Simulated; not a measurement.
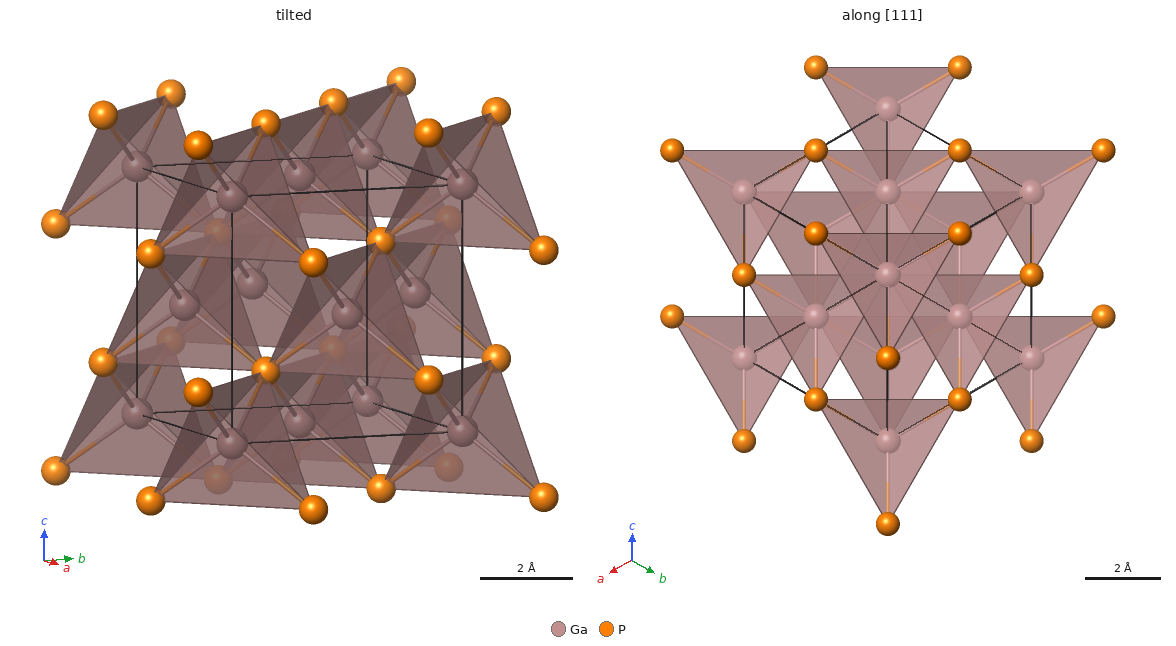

A polyhedral picture of a crystal structure, seen slightly off an axis and along [111]. One conventional unit cell is framed, with atoms on its boundary repeated. Some atoms of the next cells are drawn as well.

What structure is drawn here?

It has the composition GaP. The structure has F-43m (No. 216) symmetry and a face-centred cubic lattice. Type of structure: zinc blende (sphalerite type). One cell contains 4 Ga, 4 P, 8 atoms in all. The polyhedra are GaP4 tetrahedra; they share corners. Ga bonds to four P in a tetrahedral arrangement at about 2.4 Å. About every P there are four Ga in a tetrahedral arrangement at about 2.4 Å. The bonds build a three-dimensional framework.

The starting point was a structure based on an entry of the Crystallography Open Database. Earlier steps of the study, as a rule a relaxation of our own, may have changed the cell and positions, so they can lie some per cent off the listed ones. It went into a calculation with the program.

Run time: a run of the PBE single point behind this (2 atoms in its input) took 0.93 s (wall time) on one thread of Arm Neoverse V2. Command: `dft run input.yaml --threads 1 --pin off --max-ram 2560MiB --backend cpu --events-out ev --progress --plain --runs-dir out`. The host was shared with other jobs. The program was a development build.
